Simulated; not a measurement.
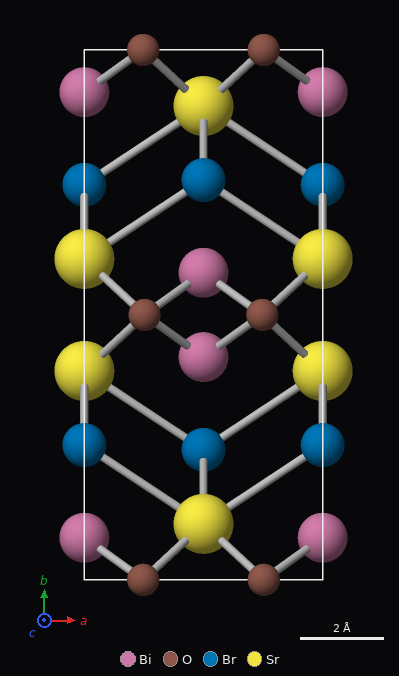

We look at a ball-and-stick model of the crystal along the c axis. The conventional unit cell is outlined; an atom on or near a face, edge or corner is repeated at each equivalent position.

Edges and angles: a = 5.78 Å, b = 12.85 Å, c = 5.66 Å, α = 90.00°, β = 90.00°, γ = 90.00°.

The composition is SrBiBrO2.

### To which lattice type does it belong?

Base-centred orthorhombic.

### To which atoms is each Bi bonded?

Each Bi has four O at about 2.3 Å.

### What is the topology of the bonding, in broad terms?

With all bonds counted the structure is a three-dimensional framework. Leaving out the bonds to Sr, what remains is BiO2 chains along [001].

What is drawn is a structure as deposited in the Crystallography Open Database, scaled to 100.6 % of the listed volume; it hasn't been relaxed. It was run through an electronic-structure code as a DFT input.

At this level of theory the cell isn't at rest (force components up to 1.1 eV/Å), so its distances can differ from those at equilibrium, the more so the softer the solid.

The run behind this (10 atoms in its input) took 87 s of wall time on one thread (processor not recorded). The program was a development build.
